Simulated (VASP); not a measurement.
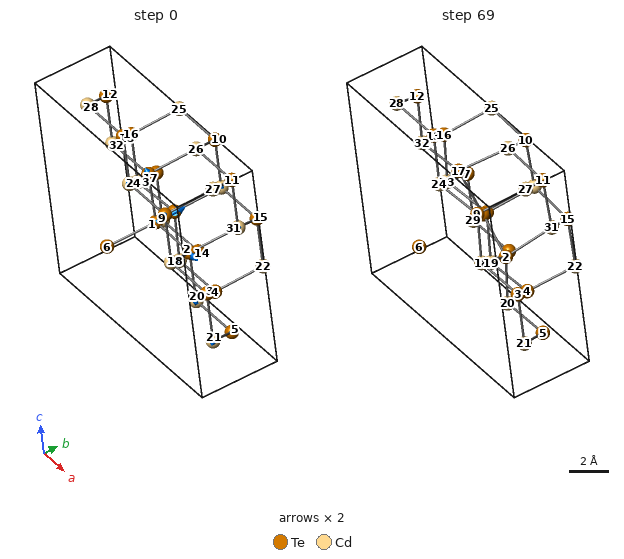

The structure of a defect cell of composition Cd15Te17 before (left) and after (right) a relaxation, at one scale. The blue arrows give the displacements, 2 times their true length.

The picture is a ball-and-stick view of the cell of the calculation (origin shifted), seen slightly off an axis.

The run lets the atoms move in a fixed cell.

These are results of VASP 6.6.1, Kohn-Sham DFT of a periodic cell, PBE, VASP PAW PBE potentials, recommended, not measurements.

Input file:
```
SYSTEM = Cd15Te17
ALGO     = Normal         ! electronic algorithm
EDIFF    = 1E-6           ! SCF threshold, eV
EDIFFG   = -0.025         ! ionic threshold
ENCUT    = 450            ! plane-wave cutoff, eV
GGA      = PE             ! functional
IBRION   = 2              ! ionic algorithm
ICORELEVEL= 1            
ISIF     = 2              ! what is computed and relaxed
ISMEAR   = 0              ! smearing method
ISYM     = 0            
LASPH    = .True.         ! aspherical terms in the spheres
LCHARG   = .False.        ! write CHGCAR
LREAL    = Auto         
LUSENCCL = .False.      
LWAVE    = .False.        ! write WAVECAR
NELM     = 80             ! most SCF steps
NSW      = 70             ! ionic steps
PREC     = Normal         ! precision mode
SIGMA    = 0.01           ! smearing width, eV
```

Run as
```bash
cat potpaw_PBE.64/Te/POTCAR potpaw_PBE.64/Cd/POTCAR > POTCAR
mpirun -np 1 vasp_std > vasp.out
```

### What changed between the two?

The relaxation stopped without meeting its thresholds, so the last structure isn't shown to be converged. The atom that moves furthest is a Te atom (0.89 Å along [1 1 1]). By element the largest moves are Te 0.89 Å, Cd 0.18 Å. The cell doesn't change. Among the contacts that change: Te–Te 2.878 → 3.773 Å, Te–Te 2.736 → 2.957 Å, Cd–Te 2.933 → 2.787 Å, Cd–Te 2.776 → 2.865 Å. Bonds break: Te–Te (2.88 → 3.77 Å). Bond angles that change, for instance: Te–Te–Cd 109.9° → 86.3°, Te–Te–Cd 109.5° → 87.7°, Te–Te–Cd 107.6° → 86.3°. Over 69 geometry steps the energy falls by 1.753 eV per cell of the calculation. The largest force component goes from 1.1 to 0.035 eV/Å.

The PBE relaxation behind this (32 atoms in its input) lasted 54 min of wall time on one NVIDIA H100 GPU, with one MPI rank of AMD EPYC 7R13 (Zen 3). The host and GPU were shared, so the time is rough.
